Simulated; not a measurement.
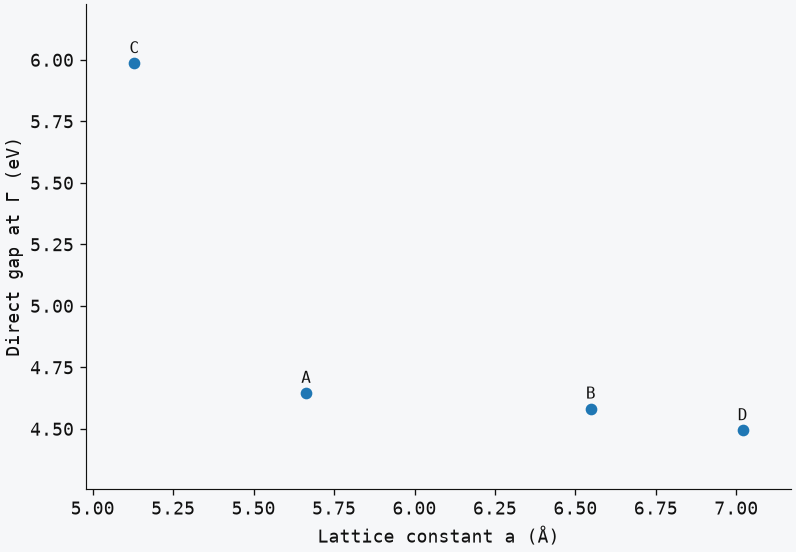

Direct gap at Γ, for four rocksalt crystals against the lattice constant, each in its database cell. All by the program with LDA, without spin-orbit coupling, no moments; potentials: built-in PAW; built-in PAW set; JTH PAW LDA.

### Which letter is which compound? They are RbCl, LiCl, NaCl and CsCl.

A is NaCl; B is RbCl; C is LiCl; D is CsCl.

### How does the value at Γ change from Li to Cs?

LiCl 5.99, NaCl 4.65, RbCl 4.58 and CsCl 4.49 eV: it falls by 1.49 eV overall, and NaCl and RbCl lie too close to rank.

| compound | a (Å) | k mesh | Γ (eV) |
| --- | --- | --- | --- |
| LiCl | 5.130 | 9×9×9 | 5.99 |
| NaCl | 5.663 | 8×8×8 | 4.65 |
| RbCl | 6.548 | 7×7×7 | 4.58 |
| CsCl | 7.020 | 8×8×8 | 4.49 |

LDA, GGA and most meta-GGA functionals understate gaps. LiCl, NaCl and CsCl: the PAW data sets were made with another functional. CsCl: spin-orbit coupling is left out, which matters for Cs. The usual form of CsCl is CsCl-type. The cells aren't all at rest for this functional, so they lie at different pressures.

Cost: 4 timed runs behind this (inputs of 2 atoms) took 1.7 to 18 s of wall time each, on 1 to 2 threads of Arm Neoverse N1 or Arm Neoverse V1 (where recorded). Some hosts were shared, and the program was a development build.
